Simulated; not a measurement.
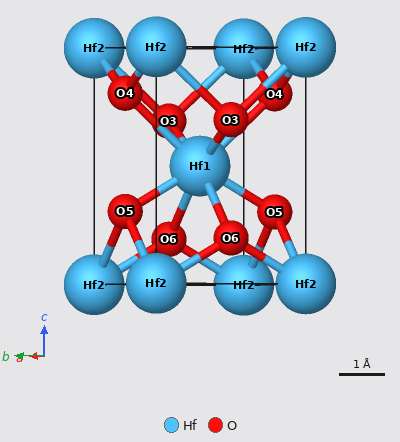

**Figure 1.** The input geometry of run 1 (ball-and-stick view of the cell of the calculation, seen at an oblique angle; atoms are numbered from 1 in the order of the input). An atom can appear more than once, as a periodic image.

# Two runs on HfO2

System: HfO2 (P4₂/nmc, 6 atoms in the cell).
Method of run 1: DFT, PBEsol, plane waves, PAW, spin-polarised.

The structure derives from a Materials Project entry. Text and figures count atoms from 1; the logs count them from 0 in places.

Input, run 1:
```yaml
crystal:
  lattice:
    - [3.6043047991, 0.0, 0.0]
    - [0.0, 3.6043047991, 0.0]
    - [0.0, 0.0, 5.2639673039]
  atoms:
    - { symbol: Hf, position: [0.5, 0.5, 0.5] }
    - { symbol: Hf, position: [0.0, 0.0, 0.0] }
    - { symbol: O, position: [0.0, 0.5, 0.6932520932] }
    - { symbol: O, position: [0.5, 0.0, 0.8067479068] }
    - { symbol: O, position: [0.5, 0.0, 0.3067479068] }
    - { symbol: O, position: [0.0, 0.5, 0.1932520932] }
basis:
  ecutwfc: 420
kpoints:
  mp_grid: { grid: [6, 6, 4] }
hamiltonian:
  xc: pbesol
scf:
  occupations: { method: gaussian, width: 0.05 }
output:
  forces: true
  eigenvalues: true
  stress: true
magnetization:
  spin_polarized: true
```

Command:
```bash
dft run input.yaml --threads 2 --pin off --max-ram 5120MiB --backend cpu --events-out ev --progress --plain --runs-dir out
```

Hardware: 2 threads of Arm Neoverse V2, 24 GiB of memory available, shared host.

Output, shortened to warnings, some set-up lines, iterations and results (run 1):
```
Basis set: ecut = 420 eV, 1321 PW (Γ), exchange–correlation on 50×50×72 points (8 copies of the dense FFT grid, shifted against one another)
Symmetry: 16 space group operations
k-points: 30 of 144
Initial density: superposition of atomic densities (chi_scale 0.1, normalization cell, long waves kept (reshape's long-wave potential 0.00 eV rms))
[...]
SCF iter   1: F=—  HF=-33451.530194 eV  |F-HF|=—  |Δ(HF+E_count)|=         —  Δρ=4.53e-2 (↑4.53e-2 ↓4.53e-2)  dr2=4.44e0  dr2_m=0.00e0  M=0.000 μB ∫|m|=0.000 μB  β_m=0.30  …
SCF iter   2: F=—  HF=-33450.703919 eV  |F-HF|=—  |Δ(HF+E_count)|=   8.26e-1  Δρ=2.71e-2 (↑2.71e-2 ↓2.71e-2)  dr2=1.61e0  dr2_m=0.00e0  M=0.000 μB ∫|m|=0.000 μB  β_m=0.47  …
SCF iter   3: F=—  HF=-33450.301776 eV  |F-HF|=—  |Δ(HF+E_count)|=   4.02e-1  Δρ=1.16e-2 (↑1.16e-2 ↓1.16e-2)  dr2=3.38e-1  dr2_m=0.00e0  M=0.000 μB ∫|m|=0.000 μB  β_m=0.56  …
SCF iter   4: F=—  HF=-33450.233639 eV  |F-HF|=—  |Δ(HF+E_count)|=   6.81e-2  Δρ=3.43e-3 (↑3.43e-3 ↓3.43e-3)  dr2=2.47e-2  dr2_m=0.00e0  M=0.000 μB ∫|m|=0.000 μB  β_m=0.74  …
SCF iter   5: F=—  HF=-33450.243891 eV  |F-HF|=—  |Δ(HF+E_count)|=   1.03e-2  Δρ=1.19e-3 (↑1.19e-3 ↓1.19e-3)  dr2=5.45e-3  dr2_m=0.00e0  M=0.000 μB ∫|m|=0.000 μB  β_m=0.71  …
SCF iter   6: F=—  HF=-33450.241946 eV  |F-HF|=—  |Δ(HF+E_count)|=   1.95e-3  Δρ=3.33e-4 (↑3.33e-4 ↓3.33e-4)  dr2=2.89e-4  dr2_m=0.00e0  M=0.000 μB ∫|m|=0.000 μB  β_m=0.85  …
SCF iter   7: F=—  HF=-33450.242472 eV  |F-HF|=—  |Δ(HF+E_count)|=   5.27e-4  Δρ=1.70e-4 (↑1.70e-4 ↓1.70e-4)  dr2=7.90e-5  dr2_m=0.00e0  M=0.000 μB ∫|m|=0.000 μB  β_m=0.93  …
SCF iter   8: F=—  HF=-33450.242518 eV  |F-HF|=—  |Δ(HF+E_count)|=   4.54e-5  Δρ=2.40e-5 (↑2.40e-5 ↓2.40e-5)  dr2=1.40e-6  dr2_m=0.00e0  M=0.000 μB ∫|m|=0.000 μB  β_m=0.96  …
SCF iter   9: F=-33450.242520 eV  HF=-33450.242520 eV  |F-HF|=3.43e-8  |Δ(HF+E_count)|=   1.92e-6  Δρ=4.57e-6 (↑4.57e-6 ↓4.57e-6)  dr2=4.39e-8  dr2_m=0.00e0  M=0.000 μB …
SCF iter  10: F=-33450.242520 eV  HF=-33450.242520 eV  |F-HF|=2.11e-10  |Δ(HF+E_count)|=   6.19e-8  Δρ=6.12e-7 (↑6.12e-7 ↓6.12e-7)  dr2=6.34e-10  dr2_m=0.00e0  M=0.000 μB …
SCF 1 converged in 10 iterations: F = -33450.242520 eV  dr2 = 6.34e-10
SCF converged after 10 iterations
an eigenvalue changed by more than its tolerance at an iteration that met the thresholds in force, so the SCF went on 1 time: the last check found none over its tolerance
Magnetization: 0.0000 μB (38.0000 up, 38.0000 down)
Absolute magnetization: 0.0000 μB (∫|ρ↑−ρ↓|)
Spin contamination: 0.0000 ħ² per cell (⟨S²⟩ above its minimum at these occupations)
Per-site moments (μB) at R_I (Å): [(0.0, 0.8536455053134867), (0.0, 0.8536455053134867), (0.0, 0.8536455053134869), (0.0, 0.8536455053134867), (0.0, 0.8536455053134867), (0.0, 0.8536455053134869)]
Free energy (F): -33450.242520 eV
Harris-Foulkes:  -33450.242520 eV  (|F-HF|=2.11e-10)
Internal energy: -33450.242520 eV  (E = F + TS)
E sigma→0 (E₀):  -33450.242520 eV
Fermi energy:    16.475216 eV
--- Per-component energies (eV) ---
  E_band       = 19.972760
  E_kinetic    = 1538.080450
  E_local      = -11851.932358  (includes V_loc(G=0)·N_el)
  E_nonlocal   = -2281.986235
  E_hartree    = 5408.507054
  E_xc         = -885.567230
  E_vxc        = -904.470207  (∫ρ·V_xc dr)
  E_paw        = -14221.721384  (= ΣΔE_a)
  E_vpaw       = 2703.256630  (= ΣTr[D̂ρ^β])
  E_aug_tail   = 0.009989  (compensation charges beyond the density's cutoff)
  E_ewald      = -11158.276141
  E_core_change = 2.643335  (= ΣΔE_core)
  E_smearing   = -0.000000  (= −TS)
  E_closure    = -0.000000  (closes the sum)
  Σ components = -33450.242520   (vs F -33450.242520, Δ=0.00e0)
--- Forces (eV/Å), atoms counted from 1 ---
  atom   1  Hf    -0.00000000     0.00000000    -0.00000000
  atom   2  Hf     0.00000000     0.00000000     0.00000000
  atom   3  O     -0.00000000     0.00000000    -0.04959698
  atom   4  O      0.00000000     0.00000000     0.04959698
  atom   5  O     -0.00000000     0.00000000     0.04959698
  atom   6  O      0.00000000     0.00000000    -0.04959698
  max |Σ_I F_I| component: 2.78e-17 eV/Å
--- Stress (GPa, compression-positive) ---
       -7.540347       0.000000      -0.000000
        0.000000      -7.540347       0.000000
       -0.000000       0.000000      -7.318337
  P = ⅓ Tr σ = -7.4663 GPa (-74.663 kbar)
```

For run 2 the input was changed thus:
```diff
-  xc: pbesol
+  xc: pbe
-magnetization:
-  spin_polarized: true
```

How does run 2 compare with run 1?

The total energies belong to different methods, so their difference says nothing on which is more stable or more accurate. The gap on the mesh goes from 4.55 to 4.67 eV. The pressure goes from −7.47 to 0.02 GPa. The largest force goes from 0.050 to 0.000 eV/Å. The functional changes from PBEsol to PBE. The SCF takes 7 iterations against 10. On the same kind of shared host run 2 took about 0.57 times as long. The two runs start from different initial densities, which also moves the count.

Output, shortened to warnings, some set-up lines, iterations and results (run 2):
```
Basis set: ecut = 420 eV, 1321 PW (Γ), exchange–correlation on 50×50×72 points (8 copies of the dense FFT grid, shifted against one another)
Symmetry: 16 space group operations
k-points: 30 of 144
Initial density: superposition of atomic densities (neutral atoms: chi_scale 0, normalization atom), corrected by the library's trained network
[...]
SCF iter   1: F=—  HF=-33723.038427 eV  |F-HF|=—  |Δ(HF+E_count)|=         —  Δρ=3.04e-3  dr2=1.61e-3  ethr=1.77e-3  ⟨swp⟩=5.7  Hψ=4414  notcnv=0
SCF iter   2: F=—  HF=-33723.039515 eV  |F-HF|=—  |Δ(HF+E_count)|=   1.09e-3  Δρ=1.62e-3  dr2=5.60e-4  ethr=2.12e-6  ⟨swp⟩=2.5  Hψ=2685  notcnv=0
SCF iter   3: F=—  HF=-33723.039961 eV  |F-HF|=—  |Δ(HF+E_count)|=   4.46e-4  Δρ=4.15e-4  dr2=9.05e-5  ethr=7.37e-7  ⟨swp⟩=2.0  Hψ=2199  notcnv=0
SCF iter   4: F=—  HF=-33723.039820 eV  |F-HF|=—  |Δ(HF+E_count)|=   1.41e-4  Δρ=1.41e-4  dr2=1.17e-5  ethr=1.19e-7  ⟨swp⟩=2.1  Hψ=2215  notcnv=0
SCF iter   5: F=—  HF=-33723.039828 eV  |F-HF|=—  |Δ(HF+E_count)|=   7.72e-6  Δρ=6.06e-5  dr2=3.01e-6  ethr=1.54e-8  ⟨swp⟩=2.1  Hψ=2085  notcnv=0
SCF iter   6: F=—  HF=-33723.039830 eV  |F-HF|=—  |Δ(HF+E_count)|=   2.52e-6  Δρ=2.50e-5  dr2=5.12e-7  ethr=3.96e-9  ⟨swp⟩=2.5  Hψ=2283  notcnv=0
SCF iter   7: F=-33723.039831 eV  HF=-33723.039831 eV  |F-HF|=8.23e-8  |Δ(HF+E_count)|=   3.13e-7  Δρ=1.40e-5  dr2=9.24e-8  ethr=1.32e-10  ⟨swp⟩=5.9  Hψ=6156  notcnv=0
SCF 1 converged in 7 iterations: F = -33723.039831 eV  dr2 = 9.24e-8
SCF converged after 7 iterations
Free energy (F): -33723.039831 eV
Harris-Foulkes:  -33723.039831 eV  (|F-HF|=8.23e-8)
Internal energy: -33723.039831 eV  (E = F + TS)
E sigma→0 (E₀):  -33723.039831 eV
Fermi energy:    16.692401 eV
--- Per-component energies (eV) ---
  E_band       = 29.806920
  E_kinetic    = 1541.952721
  E_local      = -11845.005799  (includes V_loc(G=0)·N_el)
  E_nonlocal   = -2294.347691
  E_hartree    = 5413.575458
  E_xc         = -895.060695
  E_vxc        = -908.937466  (∫ρ·V_xc dr)
  E_paw        = -14485.887715  (= ΣΔE_a)
  E_vpaw       = 2709.005404  (= ΣTr[D̂ρ^β])
  E_aug_tail   = 0.010032  (compensation charges beyond the density's cutoff)
  E_ewald      = -11158.276141
  E_smearing   = -0.000000  (= −TS)
  E_closure    = 0.000000  (closes the sum)
  Σ components = -33723.039831   (vs F -33723.039831, Δ=0.00e0)
--- Forces (eV/Å), atoms counted from 1 ---
  atom   1  Hf    -0.00000000     0.00000000    -0.00000000
  atom   2  Hf     0.00000000     0.00000000     0.00000000
  atom   3  O     -0.00000000     0.00000000     0.00006324
  atom   4  O      0.00000000     0.00000000    -0.00006324
  atom   5  O     -0.00000000     0.00000000    -0.00006324
  atom   6  O      0.00000000     0.00000000     0.00006324
  max |Σ_I F_I| component: 0.00e0 eV/Å
--- Stress (GPa, compression-positive) ---
        0.022860       0.000000      -0.000000
        0.000000       0.022860       0.000000
       -0.000000       0.000000       0.025218
  P = ⅓ Tr σ = 0.0236 GPa (0.236 kbar)
```

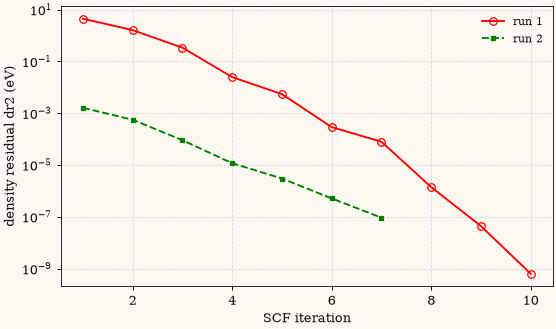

**Figure 2.** Convergence of the two runs: density residual dr2 against the SCF iteration. Run 1 takes 10 iterations in all, and run 2 takes 7.

The two runs side by side:

| quantity | run 1 | run 2 |
| --- | --- | --- |
| outcome | converged | converged |
| free energy per atom (eV) | −5575.0404 | −5620.5066 |
| gap on the mesh (eV) | 4.55 | 4.67 |
| net moment of the cell (μB) | 0.00 | – |
| absolute moment of the cell (μB) | 0.00 | – |
| pressure (GPa) | −7.47 | 0.02 |
| largest force (eV/Å) | 0.050 | 0.000 |
| SCF iterations | 10 | 7 |
| irreducible k-points | 30 | 30 |
| plane waves at Γ | 1321 | 1321 |
| wall time (shared host) | 4.5 s | 2.6 s |

For both runs: Spin–orbit coupling is left out, which matters for Hf. For run 1: Warnings: spin is on but no starting moments are given. The cell is under a tension of 7.5 GPa at this level, so it is not at its equilibrium volume.
